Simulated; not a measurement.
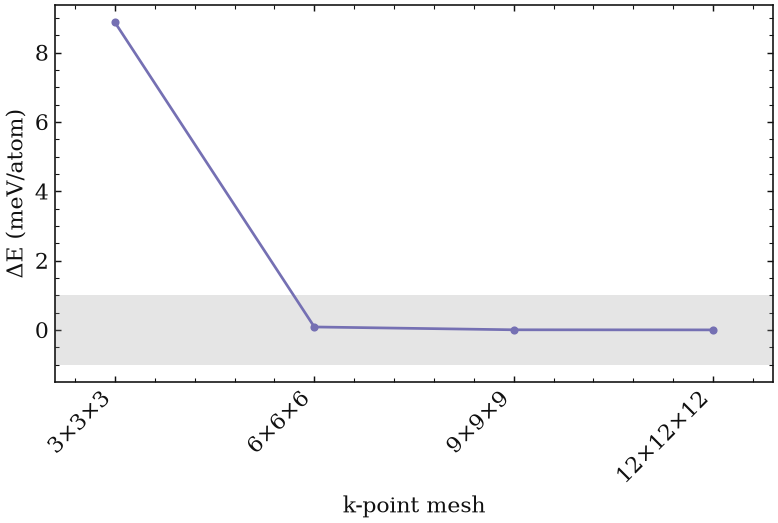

One cell, run at 4 values of the k-point mesh.
- system: KScO$_{2}$ (R-3m, 4 atoms in the cell)
- method: unnamed code, DFT PBE, scalar-relativistic, plane waves, PAW; cutoff 420 eV, Gaussian smearing of 0.02 eV
ΔE is the free energy less its value at the densest setting, 12×12×12.
Dashed lines or grey bands mark the tolerance: 1 meV/atom.

> From which setting is the free energy converged to 1 meV/atom?

The free energy is within 1 meV/atom of the densest setting's value from 6×6×6 on. It is off by +8.9 meV/atom at 3×3×3. The system has a gap, so the error falls steeply with the mesh.

Run times: 4 timed runs behind this (PBE single point; inputs of 4 atoms) took 0.55 to 5.2 s of wall time each, on 2 threads (processor not recorded). The program was a development build.
